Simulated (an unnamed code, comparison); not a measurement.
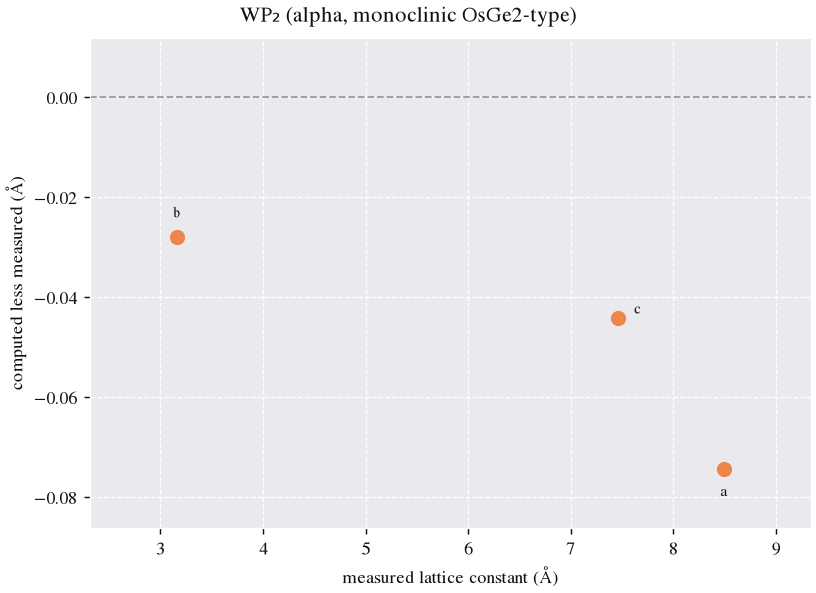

The plot gives the computed comparison of calculated and measured values of the lattice constant for WP₂ (alpha, monoclinic OsGe2-type), space group C2/m (No. 12). The deviations are plotted against the measured values.

Method: density functional and related methods for the ideal system with static nuclei, beside a published experiment (unnamed code).

method LDA; wave cutoff 420 eV; k mesh 12x12x6.

The measurement: single-crystal X-ray diffraction; bulk crystal.

How well does the calculation follow the measurement?

The mean deviation, computed less measured, is −0.049 Å and the mean absolute deviation 0.049 Å; every computed value is too low.

Which value is missed most?

The largest miss is that of a: 8.416 computed against 8.490 Å measured.

Notes kept with the whole set of runs made for this paper; some concern runs or levels that aren't shown here:
- Cells, moduli and phonons were computed without spin-orbit coupling.
- The levels differ in their occupations: smearing of 0.1 eV for LDA; smearing of 0.15 eV for PBEsol.
- Plain PBE (with or without D3, U or spin-orbit coupling) is not among the levels shown.
- r2SCAN is not among the levels shown.

The computed values:

```json
{"value": "a", "computed lattice constant (Å)": "8.416", "measured": "8.490"}
{"value": "b", "computed lattice constant (Å)": "3.134", "measured": "3.162"}
{"value": "c", "computed lattice constant (Å)": "7.412", "measured": "7.456"}
```

Wall-clock times with 6 atoms in the input, where recorded: LDA single point, 5.7 s on 4 threads of Intel Xeon at 2.5 GHz (Skylake/Cascade Lake); PBEsol cell relaxation, 34 s on 4 threads of Intel Xeon 6975P-C (Granite Rapids); LDA cell relaxation, 2.2 min on 4 threads of Intel Xeon at 2.5 GHz (Skylake/Cascade Lake). This isn't a like-for-like benchmark. The hosts were shared with other jobs. The unnamed code was a development build.
